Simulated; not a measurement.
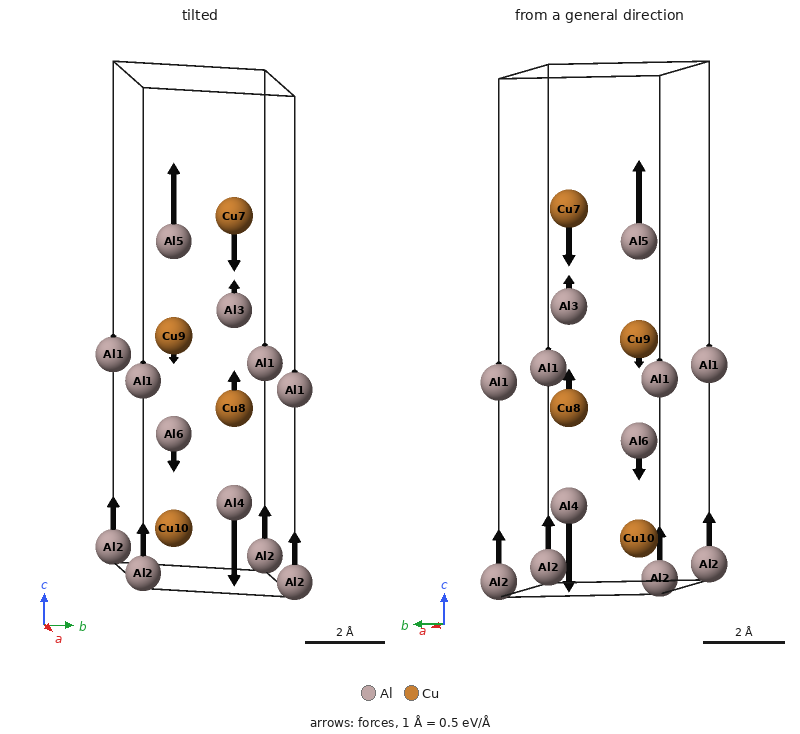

An orthographic spheres-only view of the structure, slightly off an axis and from a general direction. Thin lines show the simulation cell, with boundary atoms drawn in all their periodic places. The arrows are the computed forces on the atoms.

System: Al$_{3}$Cu$_{2}$. The calculation used DFT PBEsol, scalar-relativistic, plane waves, PAW, with plane waves up to 420 eV, k-grid 13×13×5, Gaussian smearing of 0.15 eV, no spin polarisation.

Do the forces show a relaxed structure?

No. The atoms still feel forces of up to about 0.87 eV/Å, far above a usual threshold of 0.01 to 0.03 eV/Å.

The model was built from a structure listed in the Materials Project. The crystal was then opened or pressed together across a cut. A calculation with the program used it as input.

The PBEsol single point behind this (10 atoms in its input) needed 24 s on 2 threads of Intel Xeon 6975P-C (Granite Rapids), with a peak memory of 0.93 GiB. The host was shared, so the time is rough. The program was a development build.
